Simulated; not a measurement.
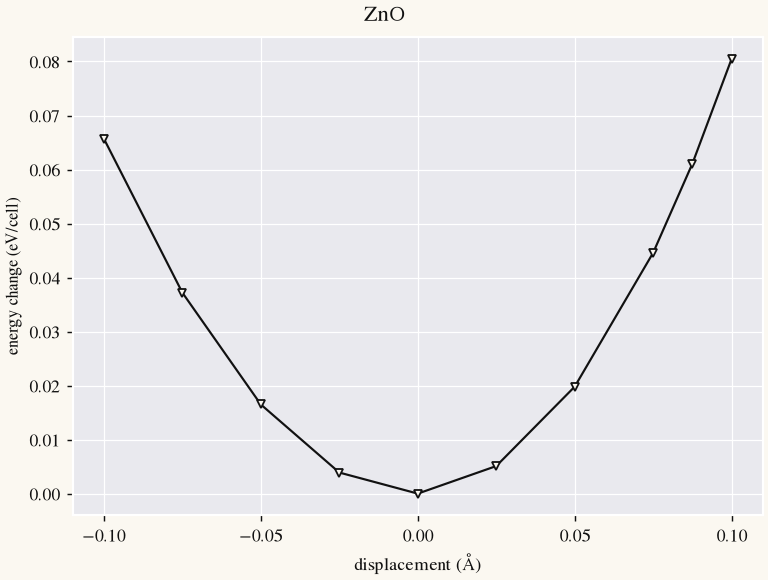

The figure shows the energy change against displacement for ZnO, space group P6_3mc (No. 186).

Starting cell:
```xyz
4
Lattice="3.2494 0.0000 0.0000 -1.6247 2.8141 0.0000 0.0000 0.0000 5.2038" Properties=species:S:1:pos:R:3 pbc="T T T"
Zn    0.0000    1.8760    0.0000
Zn    1.6247    0.9380    2.6019
O     0.0000    1.8760    1.9884
O     1.6247    0.9380    4.5903
```

How it was computed, with an electronic-structure code: all atoms of one element of a crystal moved along a line, all else fixed, by plane-wave density functional theory with PAW datasets, free energies less that of the undisturbed cell, pressure positive in compression; scalar-relativistic. Level: PBE, no spin polarisation.

- wave cutoff: 420 eV
- k mesh: 12×12×6
- occupations: Gaussian
- smearing width: 0.05 eV
- k shift: (0, 0, 0) (mesh steps)
- start: as given
- moved element: Zn
- direction: (−0.8231, −0.4752, −0.3108) (Cartesian unit vector)

From this curve and the settings, what does the calculation give for the force along the direction (sum over moved atoms), pressure and gap on the k mesh at the same points?

The force along the direction (sum over moved atoms) falls from 1.30 eV/Å at displacement −0.1000 Å to −1.66 eV/Å at 0.1000 Å, and changes sign near −0.001 Å. The pressure goes from 5.693 GPa at displacement −0.1000 Å to 5.802 GPa at 0.1000 Å, not monotonically, with a low of 4.944 GPa at 0.0000 Å. The gap on the k mesh stays open and runs from 0.839 eV at displacement −0.1000 Å to 0.839 eV at 0.1000 Å, with its least value, 0.804 eV, at 0.0000 Å.

| displacement (Å) | force along the direction (sum over moved atoms) (eV/Å) | pressure (GPa) | gap on the k mesh (eV) |
| --- | --- | --- | --- |
| −0.1000 | 1.30 | 5.693 | 0.839 |
| −0.0750 | 0.99 | 5.371 | 0.825 |
| −0.0500 | 0.67 | 5.136 | 0.814 |
| −0.0250 | 0.33 | 4.992 | 0.807 |
| 0.0000 | −0.02 | 4.944 | 0.804 |
| 0.0250 | −0.39 | 4.995 | 0.806 |
| 0.0500 | −0.79 | 5.151 | 0.813 |
| 0.0750 | −1.21 | 5.418 | 0.824 |
| 0.0875 | −1.43 | 5.596 | 0.831 |
| 0.1000 | −1.66 | 5.802 | 0.839 |

Keep in mind: reference crystal is not relaxed.

Time and hardware: 10 of the runs behind this (PBE single point; inputs of 4 atoms) took 9.7 to 54 s of wall time each (median 37 s), on one thread of AMD EPYC 7R43 (Zen 3) or Intel Xeon at 2.5 GHz (Skylake/Cascade Lake). Launch command: `dft run input.yaml --threads 1 --pin off --max-ram 2560MiB --backend cpu --events-out ev --progress --plain --runs-dir out`. The hosts were shared, and the program was a development build.
